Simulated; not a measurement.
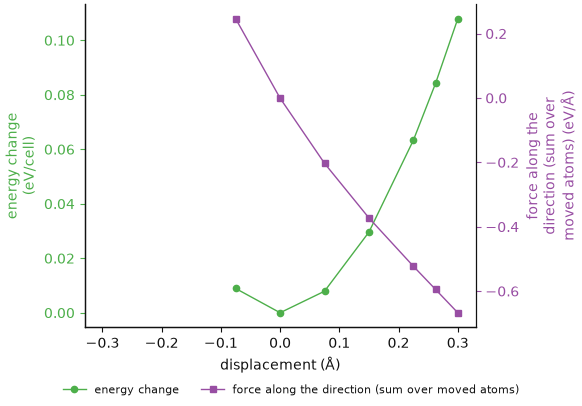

The plot gives the computed energy change and force along the direction (sum over moved atoms) against displacement for ZrPbO₃, space group Amm2 (No. 38).

The given structure:
```yaml
crystal:
  lattice:
    - [4.11598, 0.00000, 0.00000]
    - [0.00000, 2.93047, 2.99744]
    - [0.00000, -2.93047, 2.99744]
  atoms:
    - { symbol: Zr, position: [0.50000, 0.49226, 0.49226] }
    - { symbol: Pb, position: [0.00000, 0.04978, 0.04978] }
    - { symbol: O, position: [0.50000, 0.43817, 0.97068] }
    - { symbol: O, position: [0.50000, 0.97068, 0.43817] }
    - { symbol: O, position: [0.00000, 0.44211, 0.44211] }
```

Method: one atom of a crystal moved along a line, all else fixed, by plane-wave density functional theory with PAW datasets, free energies less that of the undisturbed cell; scalar-relativistic. Level: PBEsol, no spin polarisation.

- wave cutoff: 420 eV
- k mesh: 6×6×6
- occupations: Gaussian
- smearing width: 0.05 eV
- k shift: (0, 0, 0) (mesh steps)
- start: relaxed
- moved atom: 3
- direction: (0.5774, 0.5774, 0.5774) (Cartesian unit vector)

The points at displacement −0.3000 Å, −0.2250 Å and −0.1500 Å are left out of the plot. What values does the calculation give there?

```
displacement (Å)  energy change (eV/cell)  force along the direction (sum over moved atoms) (eV/Å)
         -0.3000                   0.1779                                                     1.37
         -0.2250                   0.0928                                                     0.92
         -0.1500                   0.0383                                                     0.55
```

Run times: 10 of the runs behind this (PBEsol single point; inputs of 5 atoms) took 12 to 24 s of wall time each (median 17 s), on one thread of Arm Neoverse V2. Launch command: `dft run input.yaml --threads 1 --pin off --max-ram 2560MiB --backend cpu --events-out ev --progress --plain --runs-dir out`. The hosts were shared, so the times are rough. The program was a development build.
